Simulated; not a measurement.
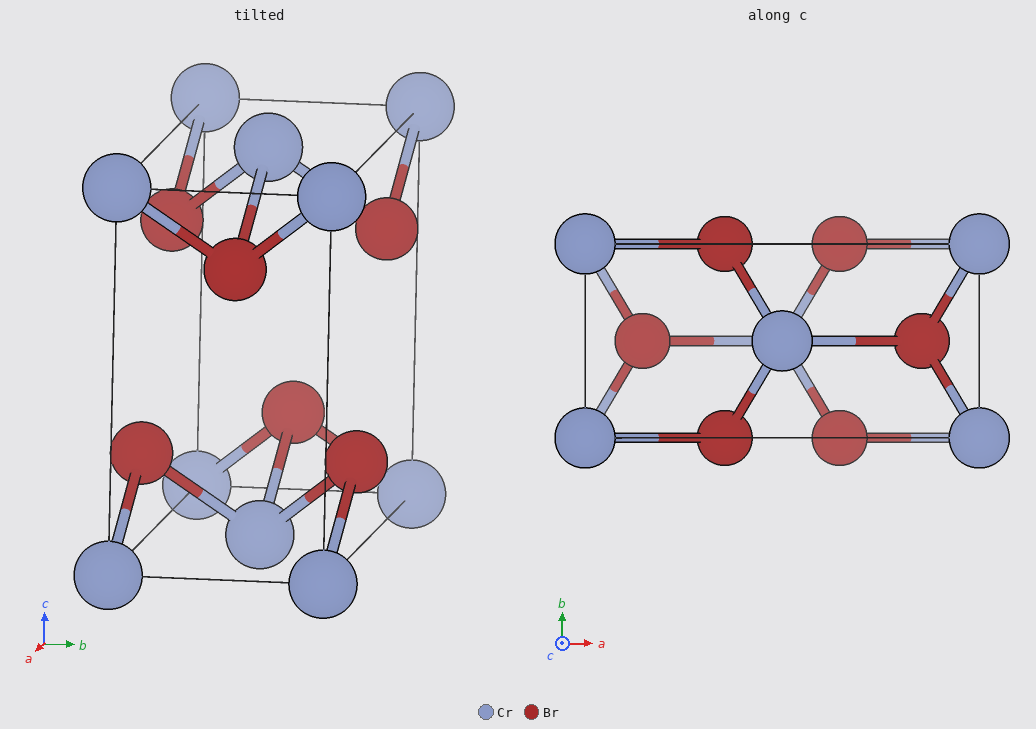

A ball-and-stick rendering, viewed slightly off an axis and along the c axis. The edges of the conventional unit cell are marked.

Describe the arrangement of the atoms.

It has the composition CrBr2. Space group: C2/m (No. 12). Lattice: base-centred monoclinic. Cell content 2 Cr, 4 Br; Z = 2. With all contacts inside bonding distance counted, the coordination numbers are Cr 6 and Br 3.

The cell started as a structure listed in the Materials Project. Earlier steps of the study, as a rule a relaxation of our own, may have changed the cell and positions, so they can lie some per cent off the listed ones. It went into a calculation with the program.

Run time: the run behind this (3 atoms in its input) took 27 s (wall time) on 2 threads of Intel Xeon 6975P-C (Granite Rapids), with a peak memory of 0.96 GiB. The host was shared with other jobs. The program was a development build.
